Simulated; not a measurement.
A series of calculations on Ga₂Pt

Part 1: One mode

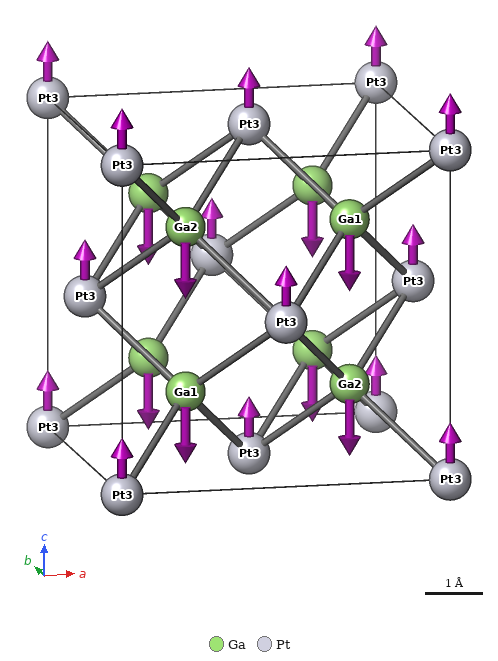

One vibrational mode of solid Ga$_{2}$Pt at the zone centre. Displacements are drawn as purple arrows; their common scale and sign are arbitrary. The picture is a ball-and-stick view of the conventional cell (4 times the calculation's cell), seen slightly off an axis. Lengths and directions refer to the drawn axes.

These are results of an electronic-structure code, DFT PBEsol, scalar-relativistic, plane waves, PAW, not measurements. Set-up: plane-wave cutoff 420 eV; k-point mesh 12 × 12 × 12; occupations fermi dirac; smearing width 0.15 eV; no spin polarisation.

The frequencies depend somewhat on the k-mesh and the smearing.

**Describe the mode and give its frequency.**

This is the T₁u mode (triply degenerate; one member of the set is drawn) at 4.97 THz, the lowest optical level, infrared-active by symmetry. The Ga sublattice moves against the Pt sublattice, along c; the kinetic energy is shared as Ga 58 %, Pt 42 %. In this calculation the crystal has no gap, so free carriers would screen its infrared response.

Part 2: One mode

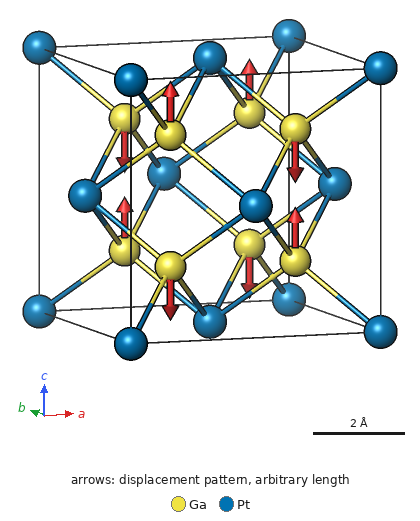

One vibrational mode of a crystal of Ga2Pt at 0.98 times its rest volume at the zone centre. The red arrows are the displacements of the atoms (eigenvector over the root of the mass), of arbitrary overall length and sign. Style: ball-and-stick. Shown: the conventional cell (4 times the calculation's cell), slightly off an axis. Lengths and directions refer to the drawn axes.

The calculation used DFT PBEsol, scalar-relativistic, plane waves, PAW. (plane-wave cutoff 420 eV; k-point mesh 12 × 12 × 12; occupations fermi dirac; smearing width 0.15 eV; no spin polarisation)

The frequencies depend somewhat on the k-mesh and the smearing.

### Describe the mode and give its frequency.

This is the T₂g mode (triply degenerate; one member of the set is drawn) at 177 cm⁻¹, the highest optical level, Raman-active by symmetry. The Pt atoms stay at rest; atoms of one kind move against one another, with no net shift of their sublattice.

Part 3: Softest mode

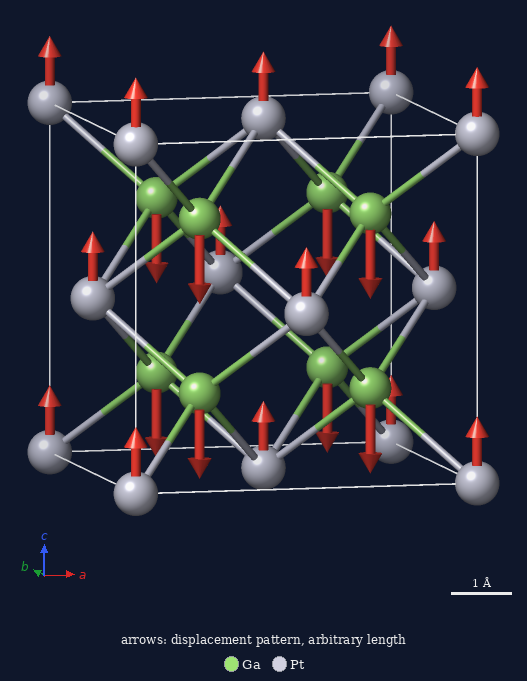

The lowest optical mode of a crystal of Ga2Pt at 1.02 times its rest volume, space group Fm-3m (No. 225), at the zone centre. Displacements are drawn as red arrows; their common scale and sign are arbitrary. The picture is a ball-and-stick view of the conventional cell (4 times the calculation's cell), seen slightly off an axis. Lengths and directions refer to the drawn axes.

Method: DFT PBEsol, scalar-relativistic, plane waves, PAW. (plane-wave cutoff 420 eV; k-point mesh 12 × 12 × 12; occupations fermi dirac; smearing width 0.15 eV; no spin polarisation)

The frequencies depend somewhat on the k-mesh and the smearing.

Question: Is this crystal at a minimum with respect to the drawn distortion?

Answer: Yes: this softest mode has a real frequency, and so have all others here. That speaks for this wave vector alone: the rest of the zone isn't judged here. This is the T₁u mode (triply degenerate; one member of the set is drawn) at 157 cm⁻¹, the lowest optical level, infrared-active by symmetry. The Ga sublattice moves against the Pt sublattice, along c; the kinetic energy is shared as Ga 58 %, Pt 42 %. In this calculation the crystal has no gap, so free carriers would screen its infrared response.

Cost: 3 timed runs behind this (PBEsol phonon) took 59 to 63 s of wall time each, on one thread of Arm Neoverse V2. Launch command: `dft run input.yaml --threads 1 --pin off --max-ram 3072MiB --backend cpu --events-out ev --progress --plain --runs-dir out`. The hosts were shared with other jobs. The program was a development build.
